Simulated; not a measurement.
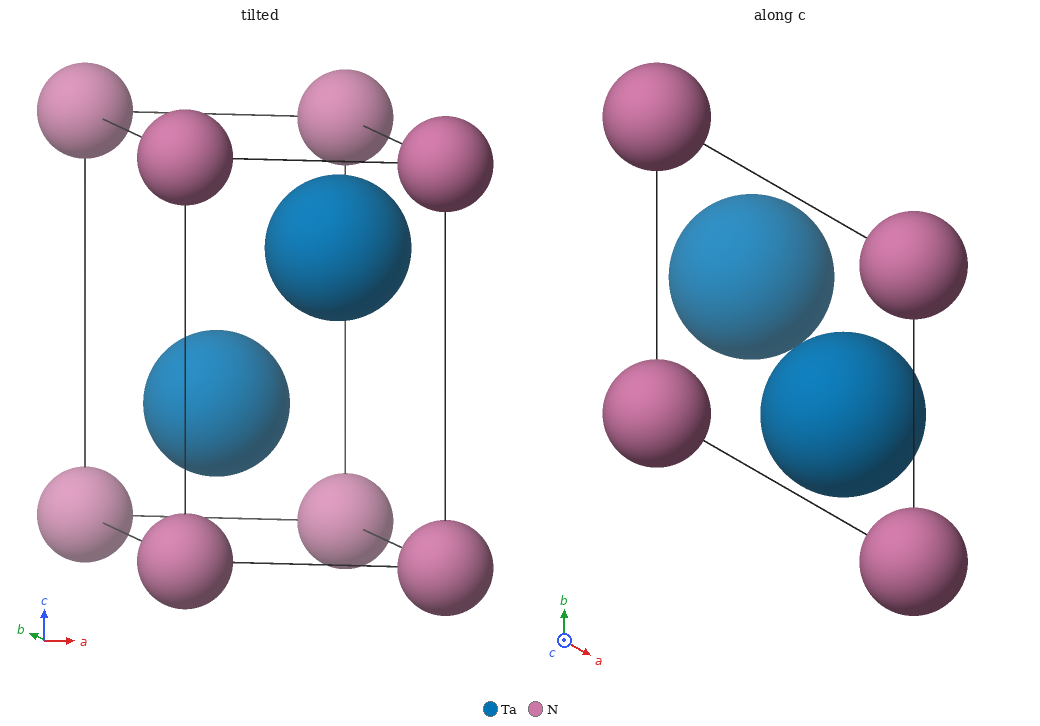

We look at a spheres-only model of the crystal slightly off an axis and along the c axis. The wireframe shows the unit cell.

Ta₂N, a = 3.08 Å, b = 3.08 Å, c = 4.82 Å, α = 90.00°, β = 90.00°, γ = 120.00°.

Run with DFT PBEsol, scalar-relativistic, plane waves, PAW and these settings: a kinetic-energy cutoff of 420 eV, the zone sampled with 12×12×8 points, Gaussian smearing of 0.15 eV, no spin polarisation.

What does the calculation say: metal or gapped?

No gap: in this calculation bands cross the Fermi level.

What is the computed pressure?

The computed pressure is 5.7 GPa (compressed: it would expand). The stress isn't hydrostatic: its largest component is 11.1 GPa in size.

The structure comes from a structure listed in the Materials Project. The cell was then strained or its atoms displaced on purpose. It was run through an electronic-structure code as a DFT input.

At this level of theory the cell isn't at rest (compressed, at 6 GPa and forces up to 5.4 eV/Å), so its distances can differ from those at equilibrium, the more so the softer the solid.

Run time: the PBEsol single point behind this (3 atoms in its input) took 72 s of wall time on one thread of Intel Xeon at 2.5 GHz (Skylake/Cascade Lake), with a peak memory of 0.71 GiB. The host was shared, so the time is rough. The program was a development build.
